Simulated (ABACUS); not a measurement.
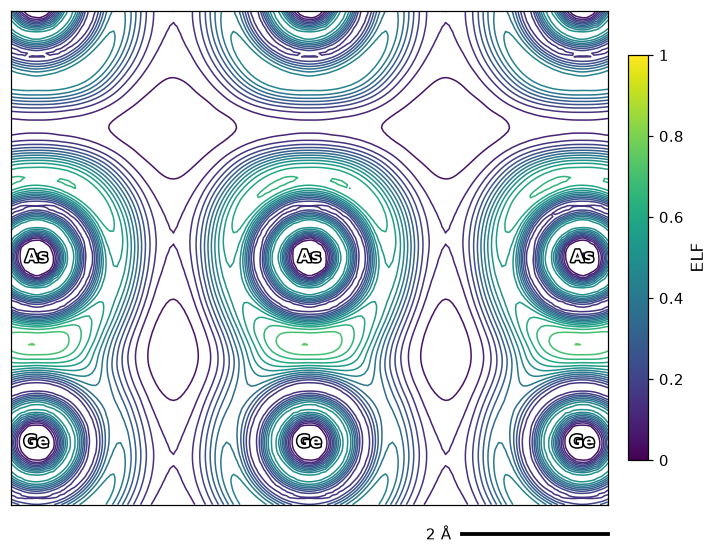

Figure. GeAs. ELF on the (100) plane of the conventional cell.

Space group I4mm; a structure from a database of computed crystals, not necessarily the ambient phase.

The calculation used ABACUS, Kohn-Sham DFT of a periodic cell, PBE, PseudoDojo NC SR 0.4.1 PBE standard.

In a pseudopotential calculation such maps are meaningful between the atoms, not at the nuclei.

Question: What does the map show?

Answer:
- The section cuts through As and Ge sites.
- Ge–As (2.53 Å): the ELF peaks at about 0.75 between the atoms.

Timing: the PBE single point behind this (2 atoms in its input) took 10 s on 4 MPI ranks of Intel Xeon Platinum 8375C (Ice Lake). Command: `OMP_NUM_THREADS=1 mpirun -np 4 abacus > log`. The host was shared, so the time is rough.
